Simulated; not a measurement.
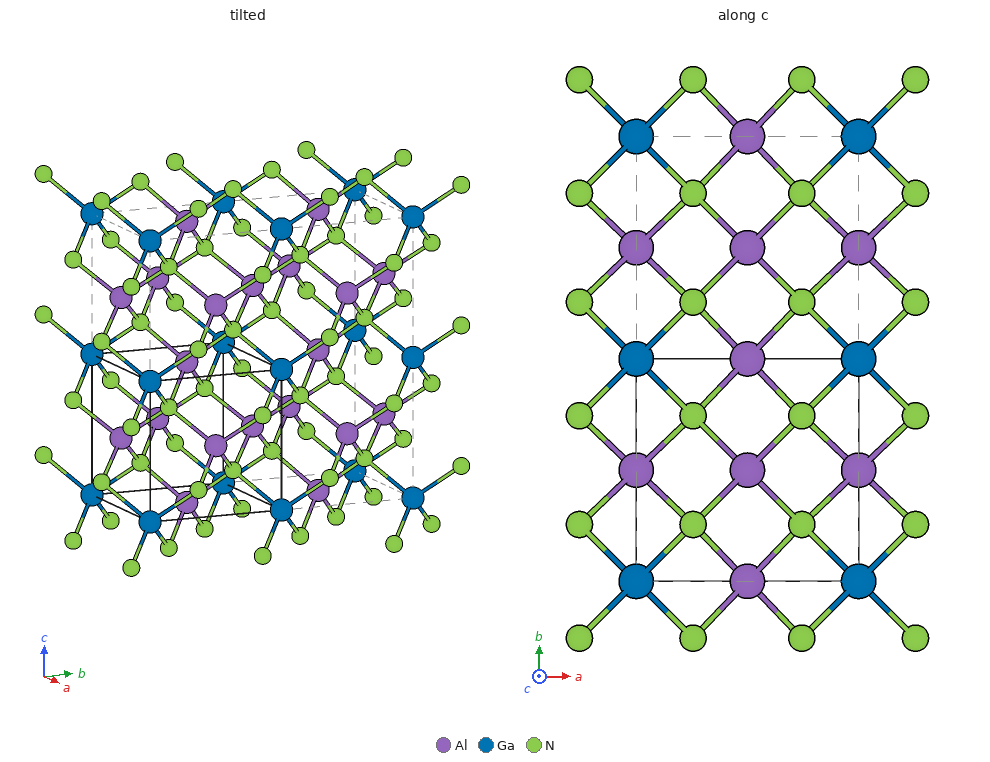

Ball-and-stick representation of a periodic structure, projected slightly off an axis and along the c axis. The picture spans 1×2×2 cells, one conventional unit cell being drawn with solid lines. Some atoms of the next cells are drawn as well.

Al$_{3}$GaN$_{4}$, space group P-43m (No. 215), a = 4.40 Å, b = 4.40 Å, c = 4.40 Å, α = 90.00°, β = 90.00°, γ = 90.00°.

Level of theory and settings: DFT, r2SCAN+rVV10, plane waves, PAW, plane-wave cutoff 500 eV, the zone sampled with 6×6×6 points, Fermi-Dirac smearing of 0.03 eV, no spin polarisation.

**What is the band gap, if any?**

An insulator at this level, with a gap of 3.97 eV, direct.

**State the hydrostatic pressure.**

The computed pressure is 0.0 GPa, close to zero.

It goes back to a structure listed in the Materials Project. Earlier steps of the study, as a rule a relaxation of our own, may have changed the cell and positions, so they can lie some per cent off the listed ones. A calculation with the program used it as input.

The r2SCAN+rVV10 single point behind this (8 atoms in its input) needed 3.4 s of wall time on 4 threads of Intel Xeon Platinum 8488C (Sapphire Rapids), with a peak memory of 0.6 GiB. The host was shared, and the program was a development build.
